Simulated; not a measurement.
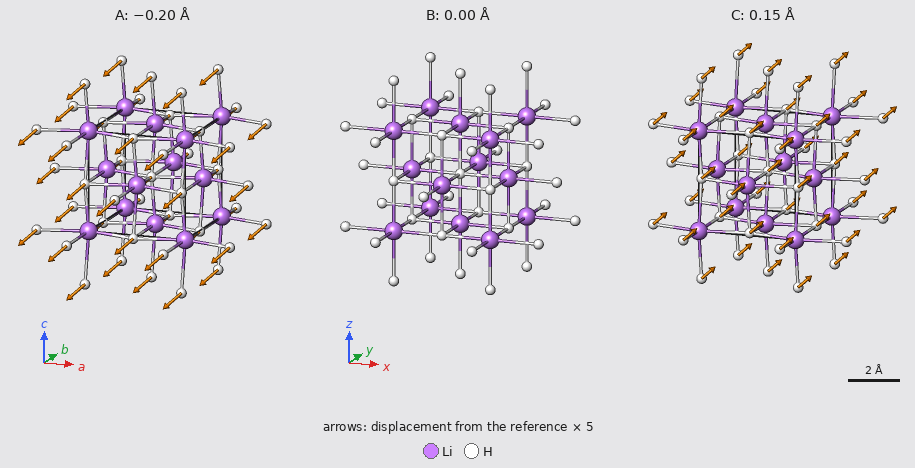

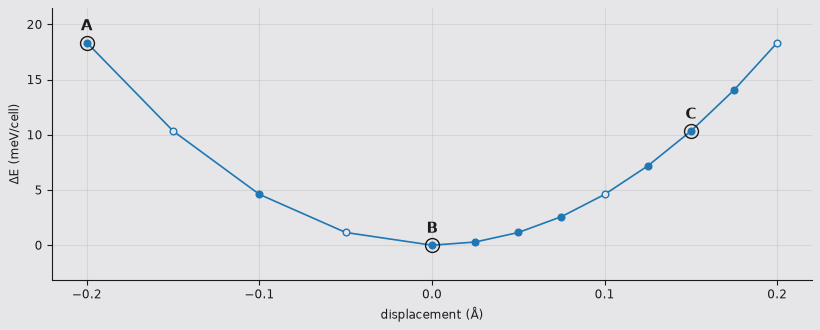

Energy scan for crystalline LiH (Fm-3m), in which the whole H sublattice is shifted rigidly, along Cartesian [1 1 1], all else fixed. The lettered frames are marked on the plot. Hollow markers are points alike by symmetry, not computed again. The picture is a ball-and-stick view of the conventional cell (4 times the calculation's cell), seen slightly off an axis. Orange arrows: displacements from the reference. Lengths and directions refer to the drawn axes.

Method: DFT LDA, scalar-relativistic, plane waves, PAW. (plane-wave cutoff 420 eV; k-point mesh 10 × 10 × 10; occupations gaussian; smearing width 0.05 eV; no spin polarisation). Energies (free energies at the smearing named) are counted from the cell as listed in its source, which wasn't relaxed.

**Describe the profile.**

The lowest computed point lies at the displacement 0.00 Å (0.0 meV/cell). A fit over the points gives a curvature at zero of about 0.92 eV/Å² per cell. The well is symmetric. At the highest point the shortest interatomic distance is 1.92 Å, against 2.03 Å in the reference. The distortion takes the space group from Fm-3m to R3m.

The computed points:

```csv
displacement (Å),ΔE (meV/cell)
−0.200,18.3
−0.150,10.3
−0.100,4.6
−0.050,1.2
0.000,0.0
0.025,0.3
0.050,1.2
0.075,2.6
0.100,4.6
0.125,7.2
0.150,10.3
0.175,14.1
0.200,18.3
```

Points that are alike by symmetry were computed once.

Timing: 9 of the runs behind this (LDA single point; inputs of 2 atoms) took 0.41 to 0.94 s of wall time each (median 0.93 s), on one thread (processor not recorded). The program was a development build.
